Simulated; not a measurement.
Given this structure:

```
Ti O
1.0
     4.64335    0.00000    0.00000
     0.00000    4.64335    0.00000
     0.00000    0.00000    2.96391
Ti O
2 4
Direct
  0.00000 0.00000 0.00000
  0.50000 0.50000 0.50000
  0.30513 0.30513 0.00000
  0.19487 0.80513 0.50000
  0.69487 0.69487 0.00000
  0.80513 0.19487 0.50000
```

What does this file describe?

Answer. The solid is TiO2. Space group P4_2/mnm (No. 136), lattice primitive tetragonal. This arrangement goes by the name rutile. Counting shared atoms by their share gives 2 Ti, 4 O, or 6 atoms. Ti is coordinated by six O in a distorted octahedral arrangement at 1.96 to 2.00 Å. The neighbours of O are three Ti at 1.96 to 2.00 Å. Some metal-metal contacts may not be counted. The bonds build a three-dimensional framework.

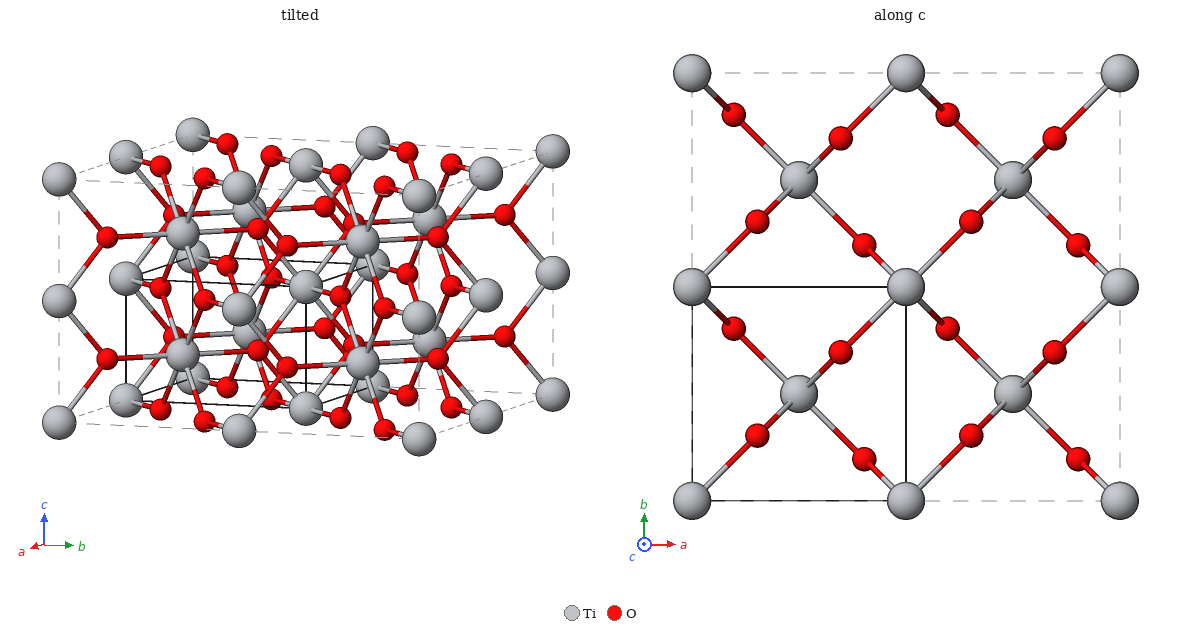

Crystal structure, ball-and-stick style, seen slightly off an axis and along the c axis. The conventional unit cell (solid box) is repeated to 2×2×2 cells.

Its origin is a structure as deposited in the Crystallography Open Database. The geometry was optimised with DFT PBE, scalar-relativistic, plane waves, PAW.

Timing: the PBE cell relaxation behind this (6 atoms in its input) took 26 s (wall time) on one thread of Intel Xeon Platinum 8488C (Sapphire Rapids), with a peak memory of 0.46 GiB. The host was shared, so the time is rough. The program was a development build.
